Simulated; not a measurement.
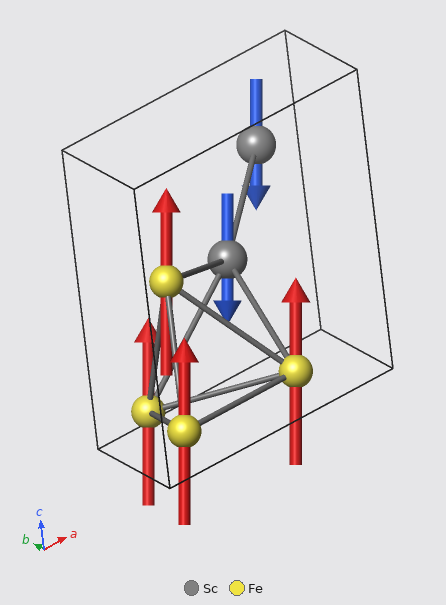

This ball-and-stick model is shown slightly off an axis. The lines enclose the simulation cell; boundary atoms appear with their images. Arrows are the site magnetic moments above 0.25 μB; longer means larger, and red and blue are up and down (without spin-orbit coupling the axis itself is arbitrary).

This is the state reached for ScFe$_{2}$. Run with DFT PBE, scalar-relativistic, plane waves, PAW and these settings: an energy cutoff of 420 eV, a 10×10×10 sampling of the Brillouin zone, Gaussian smearing of 0.1 eV, collinear spins.

Question: Characterise the magnetic order.

Answer: Ferrimagnetic (within this cell). Site moments: 2 Sc −0.5 μB and 4 Fe +2.0 μB. The net spin moment of the whole cell is 6.1 μB, including what lies between the atoms and on sites without an arrow.

Starting structure: a structure as deposited in the Crystallography Open Database. The cell was then strained or its atoms displaced on purpose. It went into a calculation with the program.

At this level of theory the cell isn't at rest (stretched, at -10 GPa), so its distances can differ from those at equilibrium, the more so the softer the solid, and its magnetic state may change on relaxation.

Time and hardware: the PBE single point behind this (6 atoms in its input) took 43 s of wall time on one thread (processor not recorded). The program was a development build.
